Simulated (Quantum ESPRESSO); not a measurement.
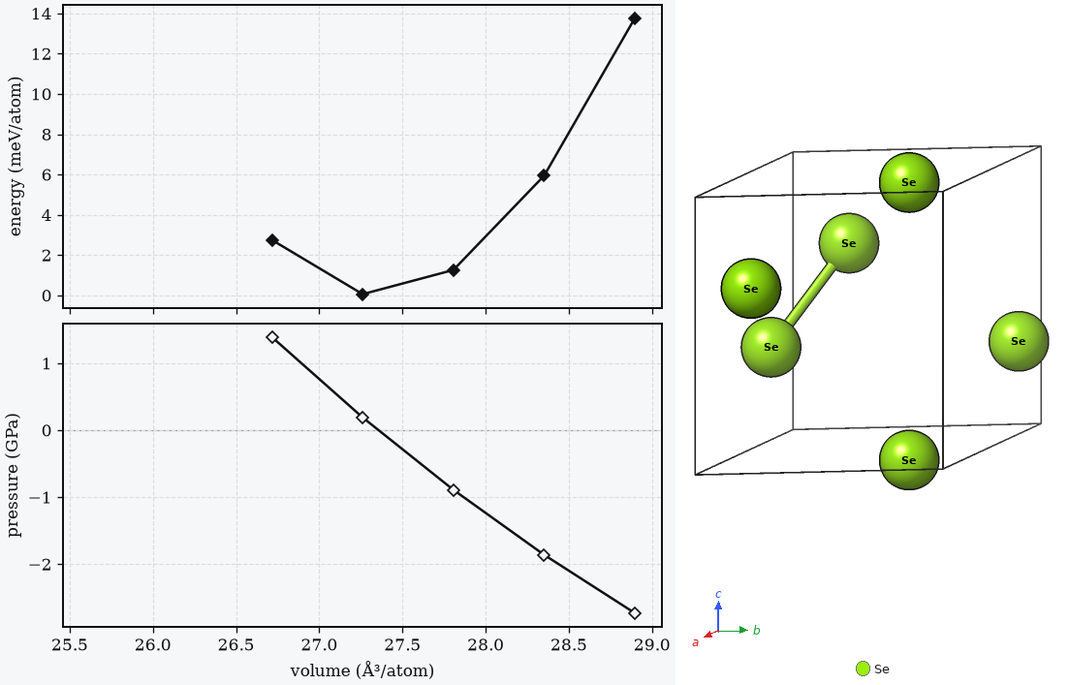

The figure shows the energy and pressure against volume for Se, space group P3_121 (No. 152). The conventional cell is drawn beside the plot.

Cell as given: a = 4.366 Å, b = 4.366 Å, c = 4.954 Å, α = 90.00°, β = 90.00°, γ = 120.00°; 3 atoms.

Method: plane-wave DFT, no spin polarisation; energies at scaled volumes of the given cell, shape and fractions fixed, counted from the fit's minimum, third-order Birch-Murnaghan fit (Quantum ESPRESSO 7.5). Level: PBEsol.

- k mesh: 6×6×5
- occupations: Fermi–Dirac
- smearing width: 0.05 eV
- potentials: PseudoDojo 0.4.1 SR PBEsol standard
- wave cutoff: 1170 eV
- density cutoff: 4680 eV

The points at volume 25.63 Å³/atom and 26.17 Å³/atom are left out of the plot. What values does the calculation give there?

```
volume (Å³/atom)  energy (meV/atom)  pressure (GPa)
           25.63              21.61            4.23
           26.17               9.76            2.74
```

Note: the atomic fractions, and in a volume scan the shape, are frozen while scaling, which makes layered, chain and framework solids too stiff.

The PBEsol equation of state behind this (3 atoms in its input) took 9.9 min of wall time on one thread of Arm Neoverse V2. Command: `OMP_NUM_THREADS=1 pw.x -in pw.in > pw.out`. The host was shared with other jobs.
